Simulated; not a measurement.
**Run report: TaN, geometry relaxation (part 2 of 2)**

TaN (Fm-3m, 2 atoms in the cell); DFT PBE, scalar-relativistic, plane waves, PAW, PAW set soft_1, no spin polarisation; cutoff 520 eV, 16×16×16 k-mesh, Gaussian smearing of 0.1 eV. The structure derives from an entry of the Crystallography Open Database.

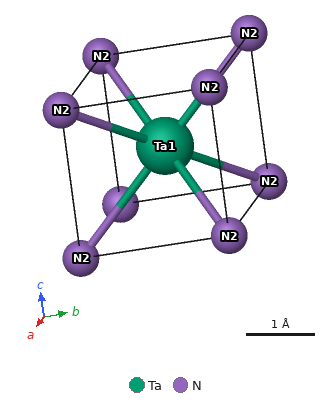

**Figure 1.** The geometry at step 3 of the log (ball-and-stick view of the cell of the calculation, seen slightly off an axis; atoms are numbered from 1 in the order of the input).

```
basis re-selected at this cell: Δ(F+E_penalty+E_count) = +2.291e-6 eV, ΔP = +0.000 GPa vs the last step (what re-selecting the basis moved, of the pressure what is left beyond the Pulay correction that the steps carried, after the strain that the cell walked since its last selection, with what the two solves' SCF thresholds leave and, on support functions, any second-order correction that the steps lacked; it is no measure of the basis error at this ecutwfc). This SCF's stress stands 2.83e-4 GPa from its target on what of the cell is left free (relax.cell.stress_tol is 5.00e-2 GPa) and its largest allowed force component is 7.89e-30 eV/Å (relax.f_tol is 5.00e-3 eV/Å): within both
SCF converged after 7 iterations
Free energy (F): -10318.916321 eV
Harris-Foulkes:  -10318.916321 eV  (|F-HF|=3.64e-12)
Internal energy: -10318.910532 eV  (E = F + TS)
E sigma→0 (E₀):  -10318.913426 eV
Entropy (-TS):   -0.005789 eV (-2.895 meV/atom)
Fermi energy:    21.293532 eV
--- Per-component energies (eV) ---
  E_band       = -50.868665
  E_kinetic    = 524.338529
  E_local      = -577.929952  (includes V_loc(G=0)·N_el)
  E_nonlocal   = 23.960071
  E_hartree    = 206.221367
  E_xc         = -381.681477
  E_vxc        = -310.445808  (∫ρ·V_xc dr)
  E_paw        = -8432.758140  (= ΣΔE_a)
  E_vpaw       = -123.234252  (= ΣTr[D̂ρ^β])
  E_aug_tail   = 0.000014  (compensation charges beyond the density's cutoff)
  E_ewald      = -1681.060943
  E_smearing   = -0.005789  (= −TS)
  E_closure    = 0.000000  (closes the sum)
  Σ components = -10318.916321   (vs F -10318.916321, Δ=0.00e0)
--- Forces (eV/Å), atoms counted from 1 ---
  atom   1  Ta     0.00000000     0.00000000    -0.00000000
  atom   2  N     -0.00000000     0.00000000     0.00000000
  max |Σ_I F_I| component: 1.37e-29 eV/Å
--- Stress (GPa, compression-positive) ---
       -0.000283      -0.000000      -0.000000
       -0.000000      -0.000283       0.000000
       -0.000000      -0.000000      -0.000283
  P = ⅓ Tr σ = -0.0003 GPa (-0.003 kbar)
--- Band table (eV; the first three rows and the last of 145) ---
  k-point 0: bands = ["-48.1869", "-14.4198", "-14.4198", "-14.4198", "2.5510", "17.4918", "17.4918", "17.4918", "19.2415", "19.2415", "19.2415", "21.3829", "21.3829", "22.6963", "30.4401", "45.1357", "45.1357"]
  k-point 1: bands = ["-48.1849", "-14.4533", "-14.4228", "-14.4228", "2.6431", "16.9905", "17.1627", "17.1627", "19.3952", "19.3952", "19.4564", "21.7636", "21.7636", "22.9905", "30.7286", "43.6352", "44.4075"]
  k-point 2: bands = ["-48.1792", "-14.5477", "-14.4315", "-14.4315", "2.9094", "15.9665", "16.4754", "16.4754", "19.7564", "19.7564", "19.7773", "22.6941", "22.6941", "23.7378", "31.5278", "41.4170", "42.7892"]
  k-point 144: bands = ["-48.1163", "-14.9072", "-14.9072", "-14.7165", "4.4302", "13.9188", "14.5663", "14.5663", "21.1137", "21.1137", "24.8136", "25.2738", "25.7597", "31.0571", "33.0502", "33.0502", "36.2741"]
--- Relaxed structure (3 steps of the walk, 3 accepted, 1 SCFs on fresh bases) ---
  F+E_penalty+E_count = -10318.91632097 eV   max|allowed force component| = 7.889e-30 eV/Å   (the final SCF, on the basis selected at the relaxed cell)
  cell:  # Å, volume = 21.5324 Å³
    - [1.8852876521713683e-33, 2.208112257018046, 2.208112257018046]
    - [2.208112257018046, 5.350140634540369e-34, 2.208112257018046]
    - [2.208112257018046, 2.208112257018046, 1.1464587074015077e-33]
  atoms:
    - { symbol: Ta, position: [0.5, 0.5, 0.5] }
    - { symbol: N, position: [1.9979216163739778e-35, -7.265169514097465e-36, -2.724438567782759e-35] }
```

Trajectory as extended XYZ (Å, eV, eV/Å), 4 frames, from step=1 to step=4
```
2
Lattice="0.0000 2.2091 2.2091 2.2091 0.0000 2.2091 2.2091 2.2091 0.0000" Properties=species:S:1:pos:R:3:forces:R:3 step=1 energy=-10318.91628 pressure_GPa=-0.44
Ta    2.2091    2.2091    2.2091    0.0000   0.0000   0.0000
N     0.0000    0.0000    0.0000    0.0000   0.0000   0.0000
2
Lattice="0.0000 2.2077 2.2077 2.2077 0.0000 2.2077 2.2077 2.2077 0.0000" Properties=species:S:1:pos:R:3:forces:R:3 step=2 energy=-10318.91632 pressure_GPa=0.18
Ta    2.2077    2.2077    2.2077    0.0000   0.0000   0.0000
N     0.0000    0.0000    0.0000    0.0000   0.0000   0.0000
2
Lattice="0.0000 2.2081 2.2081 2.2081 0.0000 2.2081 2.2081 2.2081 0.0000" Properties=species:S:1:pos:R:3:forces:R:3 step=3 energy=-10318.91632 pressure_GPa=-0.00
Ta    2.2081    2.2081    2.2081    0.0000   0.0000   0.0000
N     0.0000    0.0000    0.0000    0.0000   0.0000   0.0000
2
Lattice="0.0000 2.2081 2.2081 2.2081 0.0000 2.2081 2.2081 2.2081 0.0000" Properties=species:S:1:pos:R:3:forces:R:3 step=4 energy=-10318.91632 pressure_GPa=-0.00
Ta    2.2081    2.2081    2.2081    0.0000   0.0000   0.0000
N     0.0000    0.0000    0.0000    0.0000   0.0000   0.0000
```

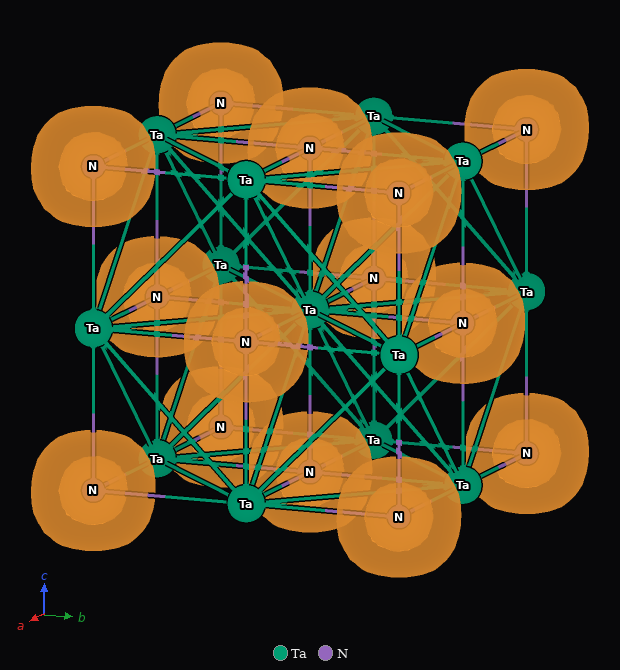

**Figure 2.** Isosurface of the electron localisation function at 0.7 (orange), seen slightly off an axis. Only the valence region is drawn (cores and ρ < 0.01 e/Å³ removed). Sticks mark near contacts. The outline is the cell set on symmetry axes. Values along some short contacts: Ta–N (2.21 Å): the ELF is about 0.15 at the midpoint; a polar contact without a shared pair, in a metal. Ta–Ta (3.12 Å): the ELF is about 0.20 at the midpoint; no shared electron pair. The fields are those of the smooth PAW valence density.

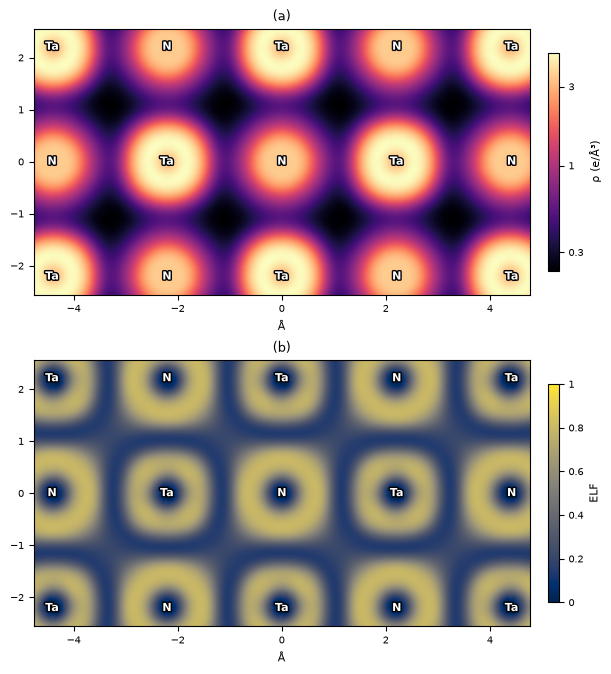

**Figure 3.** (a) valence charge density (pseudo); (b) electron localisation function on the (010) plane of the conventional cell. Ta–N (2.21 Å): the density is about 0.53 e/Å³ at the midpoint; the ELF is about 0.15 at the midpoint (no shared pair; the contact is polar). Ta–Ta (3.12 Å): ρ at the midpoint is about 0.23 e/Å³; the ELF is about 0.20 at the midpoint (no shared electron pair). Away from the nuclei the density in this plane falls to 0.23 e/Å³ at its lowest. The strong features right at Ta lie inside the PAW spheres (semicore, d or f shells) and say nothing about bonding.

The run was set up as follows.

The input
```yaml
crystal:
  lattice:
    - [0.0, 2.2090903966, 2.2090903966]
    - [2.2090903966, 0.0, 2.2090903966]
    - [2.2090903966, 2.2090903966, 0.0]
  atoms:
    - { symbol: Ta, position: [0.5, 0.5, 0.5] }
    - { symbol: "N", position: [0.0, 0.0, 0.0] }
basis:
  ecutwfc: 520.0
kpoints:
  mp_grid: { grid: [16, 16, 16] }
hamiltonian:
  xc: pbe
  pseudopotentials: { kind: paw, paw: { folder: soft_1 } }
scf:
  occupations: { method: gaussian, width: 0.1 }
output:
  forces: true
  stress: true
  eigenvalues: true
  write_density: true
  write_potential: true
  elf: true
  volumetric_format: npy
relax:
  adjacent_minimum: "off"
  f_tol: 0.005
  max_steps: 80
  cell: { stress_tol: 0.05 }
```

Command:
```bash
dft run input.yaml --threads 1 --pin off --max-ram 2048MiB --backend cpu --events-out ev --progress --plain --runs-dir out
```

Summary

```json
{"quantity": "outcome", "value": "converged"}
{"quantity": "space group (tolerance 0.01 Å)", "value": "Fm-3m (225)"}
{"quantity": "electrons treated", "value": "18"}
{"quantity": "free energy", "value": "−10318.9163 eV"}
{"quantity": "Fermi energy", "value": "21.294 eV"}
{"quantity": "gap on the k-point mesh", "value": "none (metallic)"}
{"quantity": "pressure", "value": "0.00 GPa"}
{"quantity": "final volume", "value": "21.53 Å³"}
{"quantity": "largest force (length of the vector) at the end", "value": "under 0.001 eV/Å"}
{"quantity": "final cell", "value": "a = 3.123 Å, b = 3.123 Å, c = 3.123 Å, α = 60.00°, β = 60.00°, γ = 60.00°"}
{"quantity": "hardware", "value": "1 thread of Arm Neoverse N1, 98 GiB of memory available, shared host"}
{"quantity": "wall time", "value": "26 s"}
{"quantity": "peak memory", "value": "0.35 GiB"}
```

Spin–orbit coupling is left out, which matters for Ta.
